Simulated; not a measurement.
Read the following structure.

```xyz
14
Lattice="3.8961 0.0000 0.0000 0.0000 5.5020 0.0000 0.0000 0.0000 26.6882" Properties=species:S:1:pos:R:3 pbc="T T T"
Al    1.9480    2.7510    7.5000
P     0.0000    1.3819    7.5000
Ga    0.0000    0.0000    9.4480
P     1.9480    4.1201    9.4480
Al    1.9480    2.7510   11.3961
P     0.0000    1.3819   11.3961
Ga    0.0000    0.0000   13.3441
P     1.9480    4.1201   13.3441
Al    1.9480    2.7510   15.2922
P     0.0000    1.3819   15.2922
Ga    0.0000    0.0000   17.2402
P     1.9480    4.1201   17.2402
Al    1.9480    2.7510   19.1882
P     0.0000    1.3819   19.1882
```

Q: Summarise the structure in words.

A: Its composition is Al$_{4}$Ga$_{3}$P$_{7}$. The cell comprises 1 formula unit: 4 Al, 3 Ga, 7 P. Each Ga has four P in a tetrahedral arrangement at 2.39 Å. Al takes two kinds of site: two a cell with three P in a trigonal pyramidal arrangement at 2.38 Å; two a cell with four P in a tetrahedral arrangement at 2.38 Å. The coordination, counted out to bonding distance, is P 3 to 4 (mean 3.7). The contacts within bonding distance build Al4Ga3P7 layers parallel to (001).

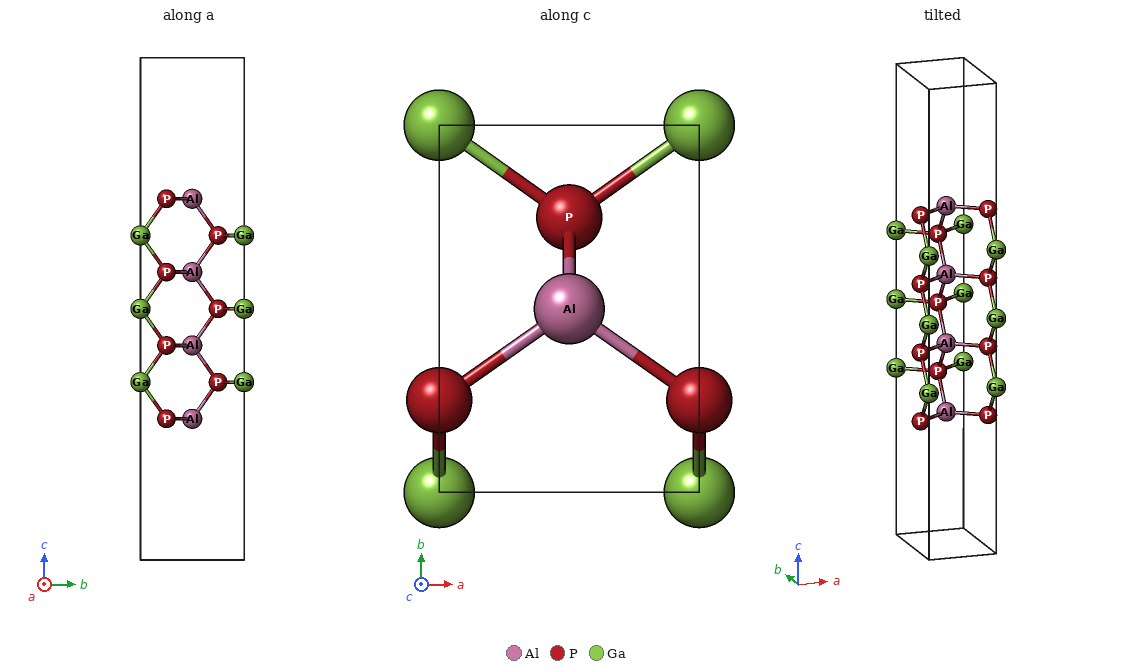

Ball-and-stick model, viewed along the a axis, along the c axis and slightly off an axis. The simulation cell is outlined; an atom on or near a face, edge or corner is repeated at each equivalent position.

The structure was taken from a structure based on an entry of the Materials Project, from which, or from its relaxed cell, a slab was cut. Earlier steps of the study may have refined or changed the cell and positions. The program was used for an electronic-structure calculation on it.

At this level of theory the cell isn't at rest (force components up to 1.4 eV/Å), so its distances can differ from those at equilibrium, the more so the softer the solid.

Run time: the PBE single point behind this (14 atoms in its input) took 61 s (wall time) on one thread of virtual AMD Turin (Zen 5), with a peak memory of 0.81 GiB. The command was `dft run input.yaml --threads 1 --pin off --max-ram 2560MiB --backend cpu --events-out ev --progress --plain --runs-dir out`. The host was shared, so the time is rough. The program was a development build.
